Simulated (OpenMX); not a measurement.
# Energy of CrBr2 along an even scaling of the cell

System: CrBr2 (C2/m, 3 atoms in the cell).
Method: Kohn-Sham DFT of a periodic cell, PBE, OpenMX 2013 PBE set, spin-polarised (OpenMX 3.8.5).

The 7 runs differ only in the geometry, by an even scaling of the cell at fixed fractional positions. The structure derives from a Materials Project entry.

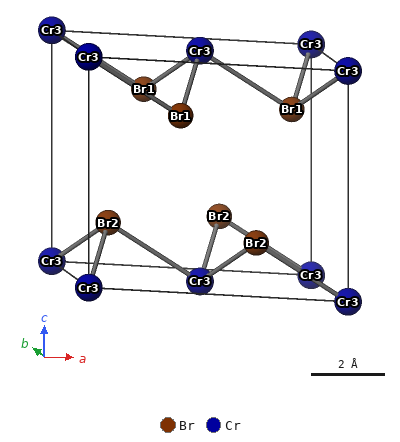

Figure 1. The structure of run 4 (ball-and-stick view of the cell 2 times as large as that of the calculation, set on its symmetry axes, seen slightly off an axis; atoms are numbered from 1 in the order of the input).

### Input of run 4
```
System.CurrrentDirectory             ./
System.Name                          CrBr2
DATA.PATH                            ./DFT_DATA13
level.of.stdout                      1
level.of.fileout                     0
Species.Number                       2
<Definition.of.Atomic.Species
  Br  Br7.0-s3p2d2           Br_PBE13
  Cr  Cr6.0-s3p2d2           Cr_PBE13
Definition.of.Atomic.Species>

Atoms.Number                         3
Atoms.SpeciesAndCoordinates.Unit     FRAC
<Atoms.SpeciesAndCoordinates
    1  Br    0.3542260000    0.3542260000    0.7667720000   3.500  3.500
    2  Br    0.6457740000    0.6457740000    0.2332280000   3.500  3.500
    3  Cr    0.0000000000    0.0000000000    0.0000000000   8.500  5.500
Atoms.SpeciesAndCoordinates>

Atoms.UnitVectors.Unit               Ang
<Atoms.UnitVectors
     3.7446690000   -1.8310550000    0.0000000000
     3.7446690000    1.8310550000    0.0000000000
    -0.7268470000    0.0000000000    6.4659460000
Atoms.UnitVectors>

scf.XcType                           GGA-PBE
scf.SpinPolarization                 on
scf.ElectronicTemperature            580.226
scf.energycutoff                     400.0
scf.maxIter                          160
scf.EigenvalueSolver                 band
scf.Kgrid                            9 9 5
scf.Mixing.Type                      rmm-diisk
scf.Init.Mixing.Weight               0.01
scf.Min.Mixing.Weight                0.001
scf.Max.Mixing.Weight                0.2
scf.Mixing.History                   40
scf.Mixing.StartPulay                15
scf.criterion                        1.0e-8
scf.stress.tensor                    on
MD.Type                              nomd
```

Command:
```bash
openmx CrBr2.dat -nt 1 > CrBr2.std
```

Lattice vectors (Å) and fractional positions of run 4:
```
   3.744669   -1.831055    0.000000
   3.744669    1.831055    0.000000
  -0.726847    0.000000    6.465946
Br  0.354226  0.354226  0.766772
Br  0.645774  0.645774  0.233228
Cr  0.000000  0.000000  0.000000
```

Run 3 has the same physical settings and fractional positions; its lattice vectors (Å) are:
```
   3.719536   -1.818766    0.000000
   3.719536    1.818766    0.000000
  -0.721969    0.000000    6.422549
```

### Results, with one run withheld

| run | volume per atom (Å³) | free energy per atom, from the lowest run given (meV) | gap on the mesh (eV) |
| --- | --- | --- | --- |
| 1 | 27.783 | 16.17 | 0.48 |
| 2 | 28.374 | 7.34 | 0.48 |
| 3 | 28.966 | ? | ? |
| 4 | 29.557 | 0.00 | 0.48 |
| 5 | 30.148 | 0.80 | 0.48 |
| 6 | 30.739 | 4.18 | 0.48 |
| 7 | 31.330 | 9.85 | 0.48 |

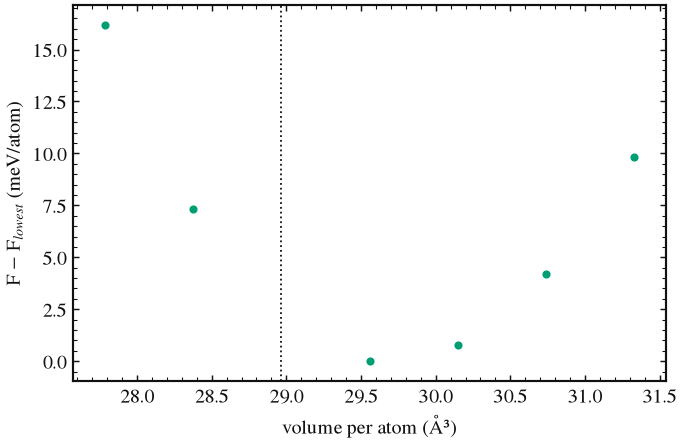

Figure 2. Free energy per atom of the runs given; the dotted line marks run 3.

Estimate the energy of run 3 from the others.

A cubic polynomial in V^(−2/3) (the Birch–Murnaghan form), fitted to the 6 runs given, misses them by at most 0.01 meV per atom. With x = V^(−2/3) − 0.10448 Å⁻², it reads F = −0.039362 + 230.15 x + 7.3053e+05 x² + 1.6337e+06 x³ (meV per atom). At run 3 it gives 2.07 meV per atom, and the run itself gives 2.06. The fit has its minimum at 29.678 Å³ per atom, where V d²F/dV² gives 38.1 GPa. Cell shape and fractional positions are held, so this is the stiffness under even scaling; the relaxed bulk modulus wasn't computed and can be far lower in a crystal of layers, chains or molecules like this one.

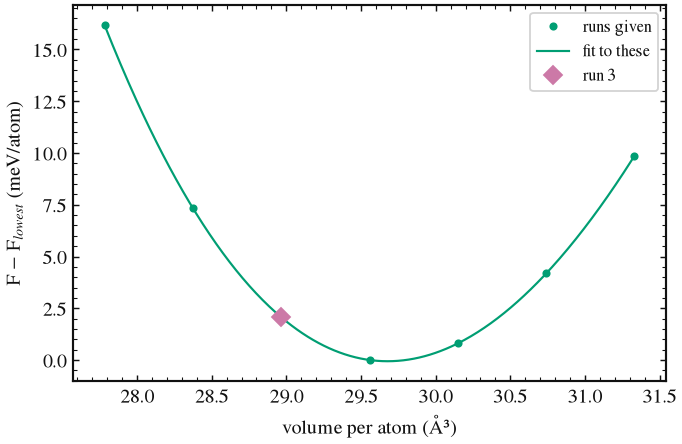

Figure 3. The fit and the withheld run.

### Some lines of the output (run 3)
```
[...]
  Cell_Volume =    586.407447038679 (Bohr^3)
        Total energy (Hartree) at MD = 1
   kloop=0
   kloop=1
   kloop=202
```

Notes: With a small basis of atomic orbitals these values can differ much from converged plane-wave results.

Timing: 7 timed runs behind this (PBE single point; inputs of 3 atoms) took 2.9 to 3.4 min of wall time each (median 3.2 min), on one thread of Arm Neoverse V1. The hosts were shared, so the times are rough.
